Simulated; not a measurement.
# ZrO2: the cost of one run

Program: an electronic-structure code. Level of theory: DFT PBE, scalar-relativistic, plane waves, PAW. These are calculated values, not measurements.

The COD entry's cell or inner coordinates are ideal or old and differ from later refinements, so a difference from it is no clean test against experiment.

2 further runs of the same task are left out: 2 set aside as unsound or not needed.

## 1. The starting structure

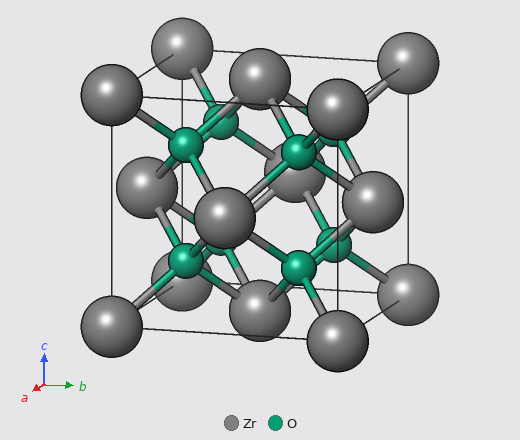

The starting structure, seen slightly off an axis (zirconium grey, oxygen teal). Atoms on the faces are drawn again on the opposite ones. The cell drawn here is the conventional one.

Structure file:

```
CELL_PARAMETERS angstrom
0.00000 2.55790 2.55790
2.55790 0.00000 2.55790
2.55790 2.55790 0.00000
ATOMIC_POSITIONS crystal
Zr 0.00000 0.00000 0.00000
O 0.25000 0.25000 0.25000
O 0.75000 0.75000 0.75000
```

This cell was relaxed beforehand with the same method: volume 11.16 Å³/atom, gap on the mesh 3.32 eV.

## 2. Relaxing at 1 GPa

At a set pressure the run lowers the enthalpy E + PV, so the energy alone may rise along the way.

Input file input.yaml:

```yaml
crystal:
  lattice:
    - [0.0, 2.557898195, 2.557898195]
    - [2.557898195, 0.0, 2.557898195]
    - [2.557898195, 2.557898195, 0.0]
  atoms:
    - { symbol: Zr, position: [0.0, 0.0, 0.0] }
    - { symbol: O, position: [0.25, 0.25, 0.25] }
    - { symbol: O, position: [0.75, 0.75, 0.75] }
basis:
  ecutwfc: 420
kpoints:
  mp_grid: { grid: [8, 8, 8] }
hamiltonian:
  xc: pbe
scf:
  occupations: { method: fixed }
output:
  forces: true
  stress: true
  eigenvalues: true
relax:
  adjacent_minimum: "off"
  f_tol: 0.001
  max_steps: 60
  cell: { stress_tol: 0.02, p_target: 1.0 }
```

On the command line:

```bash
$ dft run input.yaml --threads 1 --pin off --max-ram 3072MiB --backend cpu --events-out ev --progress --plain --runs-dir out
```

Q: Estimate wall time and peak memory on 1 thread of Arm Neoverse V1, shared host.

About 7.3 s, with a peak of 0.29 GiB.
